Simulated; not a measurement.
Take the following structure.

```
In As
1.0
     4.37470    0.00000    0.00000
     0.00000    6.18676    0.00000
     0.00000    0.00000   25.93675
In As
6 6
Direct
  0.50000 0.44559 0.30854
  0.00000 0.01903 0.36870
  0.50000 0.51569 0.46046
  0.00000 0.01568 0.53954
  0.50000 0.51903 0.63130
  0.00000 0.94557 0.69146
  0.00000 0.23695 0.27898
  0.50000 0.76875 0.37547
  0.00000 0.26402 0.45545
  0.50000 0.76402 0.54455
  0.00000 0.26874 0.62454
  0.50000 0.73693 0.72102
```

Question: Give a crystallographic description of this input.

Answer: It has the composition InAs. One cell contains 6 In, 6 As, 12 atoms in all. In takes three kinds of site: two a cell with three As in a distorted trigonal planar arrangement at 2.65 Å; two a cell with four As in a tetrahedral arrangement at 2.69 to 2.71 Å; two a cell with four As in a tetrahedral arrangement at 2.67 to 2.70 Å. As takes three kinds of site: two a cell with three In in a trigonal pyramidal arrangement at 2.65 to 2.69 Å; two a cell with four In in a distorted tetrahedral arrangement at 2.65 to 2.70 Å; two a cell with four In in a tetrahedral arrangement at 2.67 to 2.71 Å. The contacts within bonding distance build InAs layers parallel to (001).

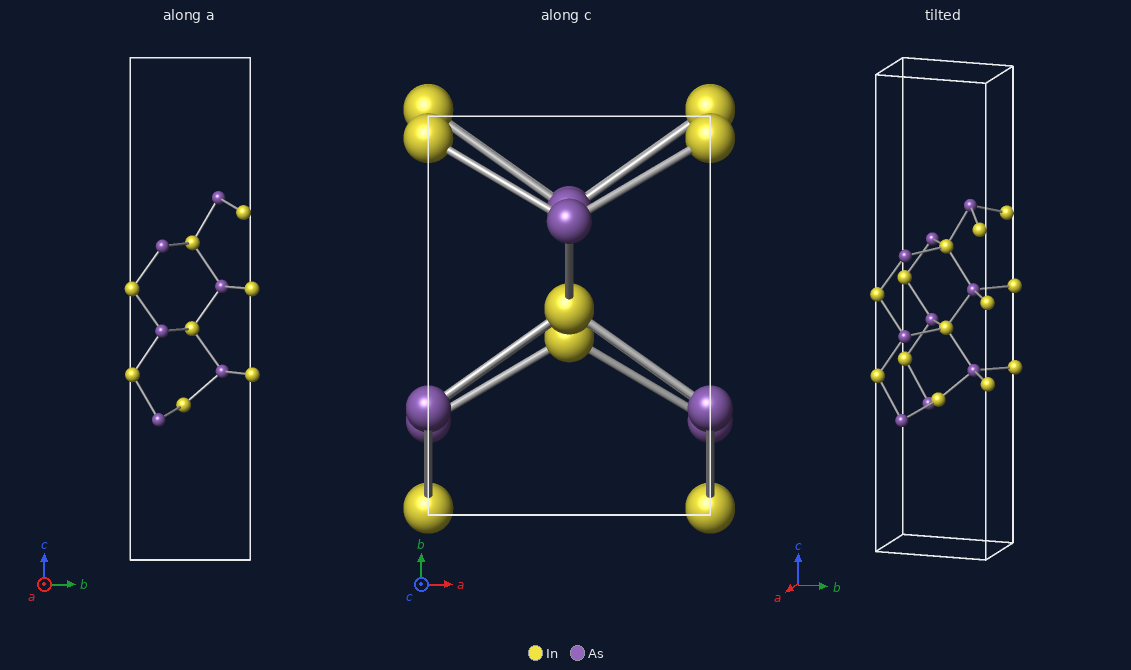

An orthographic ball-and-stick view of the structure, along the a axis, along the c axis and slightly off an axis. One simulation cell is framed, with atoms on its boundary repeated. Colours: indium yellow, arsenic purple.

The model was built from a structure based on an entry of the Crystallography Open Database, from which, or from its relaxed cell, a slab was cut. The atoms were relaxed in a fixed cell with the program, DFT PBE, scalar-relativistic, plane waves, PAW.

Run time: the PBE relaxation behind this (12 atoms in its input) needed 23 min (wall time) on one thread of Intel Xeon Platinum 8259CL (Skylake/Cascade Lake), with a peak memory of 1.5 GiB. The command was `dft run input.yaml --threads 1 --pin off --max-ram 2560MiB --backend cpu --events-out ev --progress --plain --runs-dir out`. The host was shared, and the program was a development build.
